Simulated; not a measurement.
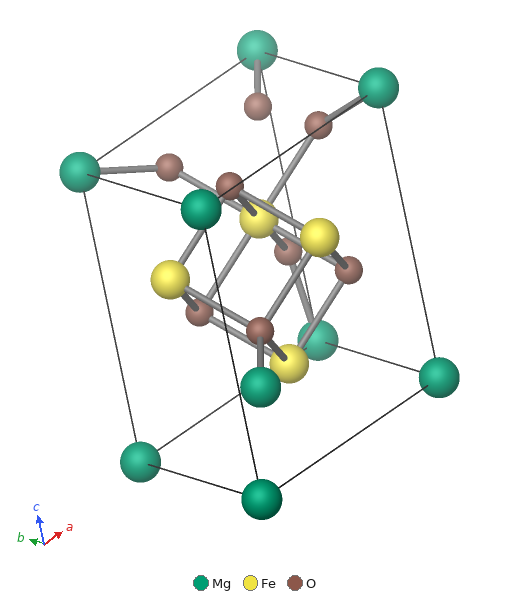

The crystal in a ball-and-stick representation, seen slightly off an axis. The simulation cell is drawn as a box.

```cif
data_structure
_symmetry_space_group_name_H-M 'P 1'
_symmetry_Int_Tables_number 1
_cell_length_a 5.9409
_cell_length_b 5.9409
_cell_length_c 5.9409
_cell_angle_alpha 60.000
_cell_angle_beta 60.000
_cell_angle_gamma 60.000
_cell_volume 148.26
loop_
_atom_site_label
_atom_site_type_symbol
_atom_site_fract_x
_atom_site_fract_y
_atom_site_fract_z
_atom_site_occupancy
Mg1 Mg 0.00000 0.00000 0.00000 1
Mg2 Mg 0.25000 0.25000 0.25000 1
Fe1 Fe 0.62500 0.62500 0.62500 1
Fe2 Fe 0.12500 0.62500 0.62500 1
Fe3 Fe 0.62500 0.62500 0.12500 1
Fe4 Fe 0.62500 0.12500 0.62500 1
O1 O 0.37500 0.37500 0.37500 1
O2 O 0.37500 0.87500 0.87500 1
O3 O 0.37500 0.37500 0.87500 1
O4 O 0.87500 0.37500 0.87500 1
O5 O 0.87500 0.37500 0.37500 1
O6 O 0.87500 0.87500 0.87500 1
O7 O 0.37500 0.87500 0.37500 1
O8 O 0.87500 0.87500 0.37500 1
```

The calculation used an electronic-structure code, DFT, PAW plane waves, PBE+U, with a plane-wave cutoff of 420 eV, a 4×4×4 sampling of the Brillouin zone, Fermi-Dirac smearing of 0.1 eV, U_eff = 1.06 eV on Fe d, collinear spins.

Describe the magnetic solution.

Answer. In the lowest state found: antiferromagnetic (within this cell). Site moments: 2 Fe +3.8 μB and 2 Fe −3.8 μB. The net spin moment of the whole cell is 0.0 μB.

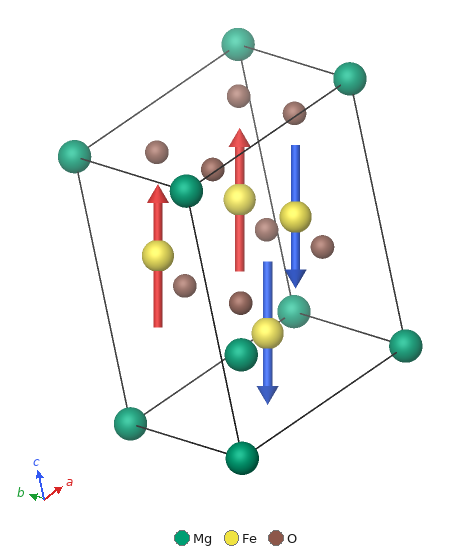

Arrows are the site magnetic moments above 0.25 μB (those induced on non-metal atoms are left out); longer means larger, and red and blue are up and down (without spin-orbit coupling the axis itself is arbitrary).

Provenance: a structure as deposited in the Crystallography Open Database, scaled to 101.5 % of the listed volume; not relaxed. It was run through an electronic-structure code as a DFT input.

At this level of theory the cell isn't at rest (compressed, at 6 GPa and force components up to 2.2 eV/Å), so its distances can differ from those at equilibrium, the more so the softer the solid, and its magnetic state may change on relaxation.

The run behind this (14 atoms in its input) took 90 s on 2 threads (processor not recorded). The program was a development build.
